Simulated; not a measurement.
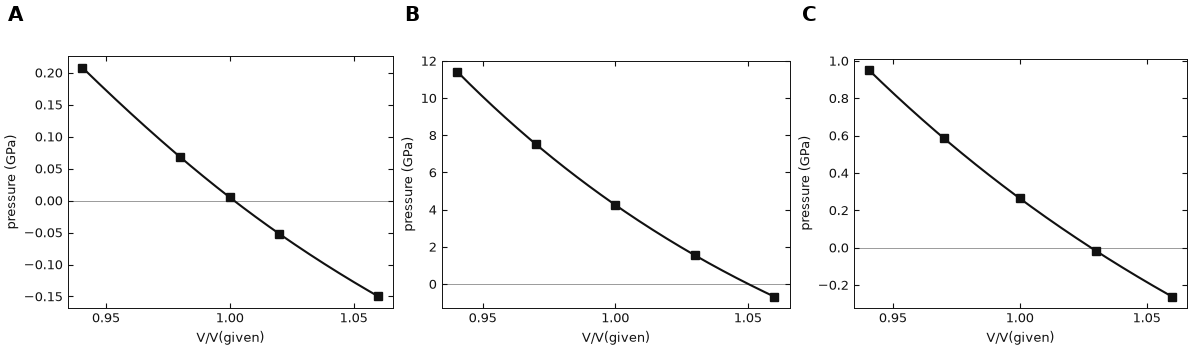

Each panel shows the pressure against V/V(given) for one of these solids: CdAg, Pm-3m (No. 221), 18.5 Å³/atom; CsH, Fm-3m (No. 225), 32.4 Å³/atom; Na, Fd-3m (No. 227), 54.3 Å³/atom.

Method: periodic Kohn-Sham DFT of a crystal at fixed atoms, scaled to the stated factor times the given cell; pressure positive in compression, energy less spherical unpolarised free atoms. Level: PBE.

### Match the panels to the solids.

A is Na (pressure from −0.150 GPa to 0.208 GPa); B is CdAg (pressure from −0.7 GPa to 11.4 GPa); C is CsH (pressure from −0.262 GPa to 0.952 GPa).

For CsH, limits of the calculation: no spin-orbit coupling on heavy atoms.

Time and hardware: 15 timed runs behind this (inputs of 2 atoms) took 3.1 to 23 s of wall time each (median 4.6 s), on one thread (processor not recorded). The program was a development build.
